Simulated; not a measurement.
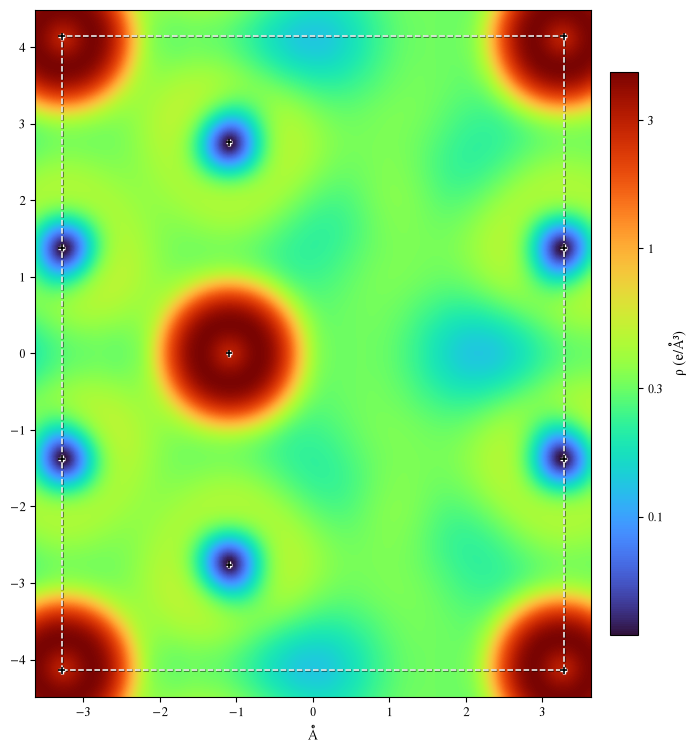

The valence electron density on a plane through atoms (crosses mark nuclei in the plane).

Level of theory: Kohn-Sham DFT of a periodic cell, r2SCAN, built-in PAW.

Candidates:
A. Ge, a = 5.30 Å, b = 5.81 Å, c = 10.30 Å, α = 90.00°, β = 90.00°, γ = 90.00°. Space group Fmmm; a cell that goes back to a database of computed crystals (as listed there, or changed since), not necessarily the ambient phase; computed pressure about −4 GPa in this cell.
B. TaSi₂, a = 4.78 Å, b = 4.78 Å, c = 6.56 Å, α = 90.00°, β = 90.00°, γ = 120.00°. Space group P6₂22; not relaxed (largest force 0.8 eV/Å).

> Which candidate gave the map?

Candidate B: TaSi₂ on the (110) plane of the conventional cell, which holds Ta and Si. Ta–Si (2.59 Å): the density is about 0.4 e/Å³ at the midpoint. Ta–Si (2.76 Å): the density is about 0.33 e/Å³ at the midpoint.

Wall-clock times: r2SCAN single point (4 atoms), 29 s on 2 threads of Arm Neoverse N1; r2SCAN band structure (9 atoms), 40 s on 4 threads of Arm Neoverse V1. The times give a sense of scale, and aren't a controlled comparison. The hosts were shared with other jobs. The program was a development build.
